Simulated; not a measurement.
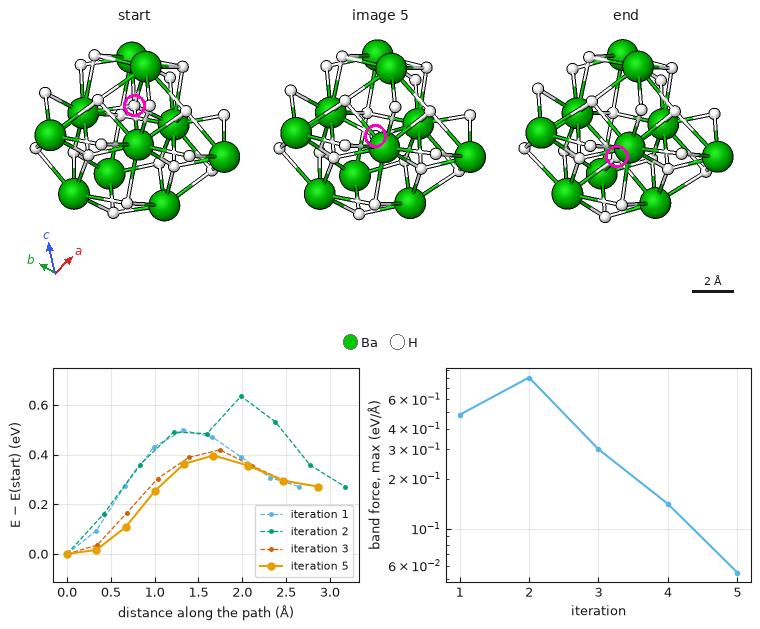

NEB run on a defect cell of composition Ba6H11 with an H vacancy (17 atoms in the cell). Images are numbered from 0 (start) to 8 (end). The plot follows the band through its iterations. Style: ball-and-stick. Shown: the atoms within 4.9 Å of the middle of the path, slightly off an axis. The moving atom is ringed, with any periodic copies. Bonds to atoms that aren't drawn are left out.

The calculation used DFT PBE, scalar-relativistic, plane waves, PAW. Run with plane-wave cutoff 420 eV; k-point mesh 6 × 6 × 6; Gaussian smearing 0.05 eV; 7 movable images; climbing image; force threshold 0.05 eV/Å; iteration limit 60.

### Judge this run.

The result isn't final. The run hit its time limit after 5 iterations, unconverged. The largest component of the band force went from 0.48 to 0.054 eV/Å. The barrier read from it is provisional: over the last two iterations the highest image moved from 0.42 eV to 0.40 eV. The first iteration put the highest image at 0.50 eV. The energy climbs by 0.40 eV to image 5 and then falls by 0.12 eV, so the end point sits at +0.27 eV.

Limits of the set-up: the periodic images lie only 7.5 Å apart, so the values are limited by the cell's size.

The run took 31 min on 4 threads of Arm Neoverse V1 (shared host), peak memory 7 GiB.
